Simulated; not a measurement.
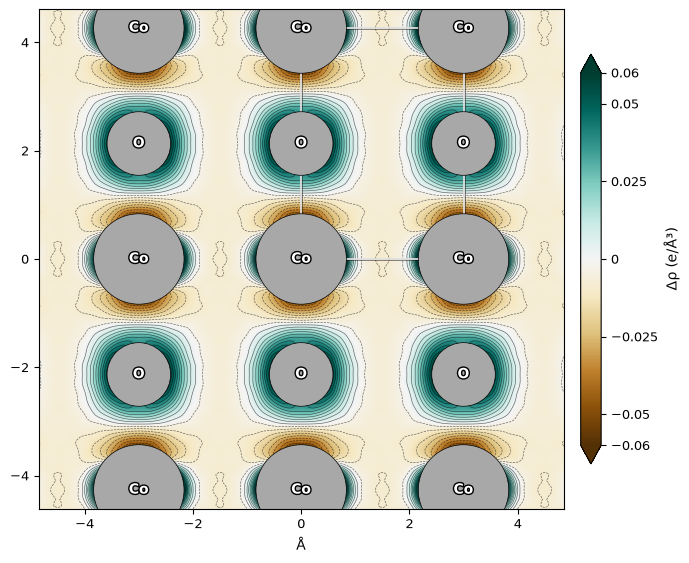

CoO. Difference of the valence pseudo-densities of two functionals at the same geometry, on the (110) plane of the calculation cell: r2SCAN less LDA.

Both computed with an electronic-structure code (plane waves, PAW), on the same k-point mesh. Grey discs cover the atomic cores.

```xyz
2
Lattice="-1.5080 1.5080 2.1072 1.5080 -1.5080 2.1072 1.5080 1.5080 -2.1072" Properties=species:S:1:pos:R:3 pbc="T T T"
Co    0.0000    0.0000    0.0000
O     0.0000    0.0000    2.1072
```

What does the difference map show?

Against LDA, r2SCAN gives less density around Co (−0.020 e/Å³ on average at 1.0 Å from the nucleus), more density around O (+0.033 e/Å³ on average at 0.7 Å from the nucleus), less density in the space between the atoms (−0.005 e/Å³ on average) and a change of −0.017 e/Å³ at the midpoint of Co–O.

Of two timed runs behind this (inputs of 2 atoms), the shorter needed 1.8 min of wall time and the longer 5.7 min, on one thread of Intel Xeon Platinum 8259CL (Skylake/Cascade Lake). The hosts were shared, so the times are rough. The program was a development build.
